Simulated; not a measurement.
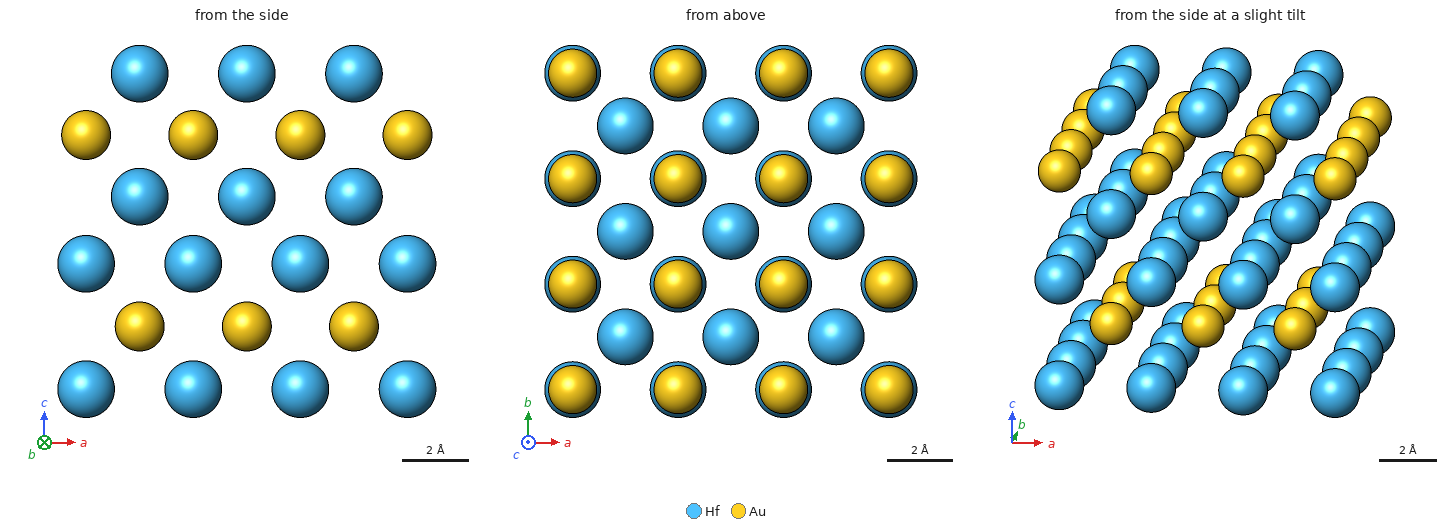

A spheres-only picture of a periodic slab, seen from the side, from above and from the side at a slight tilt. The surface normal points up in side views; the vacuum is left out. 3×3 cells are drawn in the plane, with atoms at the edges repeated.

The cell holds 4 Hf, 2 Au. The slab was cut from bulk Hf2Au (I4/mmm).

Q: Which elements lie outermost on each side?

A: The top face ends in Hf, the bottom face in Hf. The two faces are alike.

Q: What is the slab's thickness, atom centre to atom centre?

A: About 10 Å from the lowest to the highest atom.

Q: Give the sequence of planes from the top.

A: Six planes: Hf / Au / Hf / Hf / Au / Hf.

Q: Along which plane was the crystal cut?

A: (0 0 1).

The calculation used DFT PBE, scalar-relativistic, plane waves, PAW, with plane-wave cutoff 420 eV, 9×9×1 k-mesh, Gaussian smearing of 0.1 eV, no spin polarisation.

Q: What is the work function on either side?

A: 4.01 eV on both faces.

Starting structure: a structure as deposited in the Crystallography Open Database, from which, or from its relaxed cell, a slab was cut. The atoms were relaxed in a fixed cell with the program, DFT PBE, scalar-relativistic, plane waves, PAW, but for three held in place.

Cost: a run of the PBE relaxation behind this (6 atoms in its input) took 1.9 min of wall time on one thread (processor not recorded). The program was a development build.
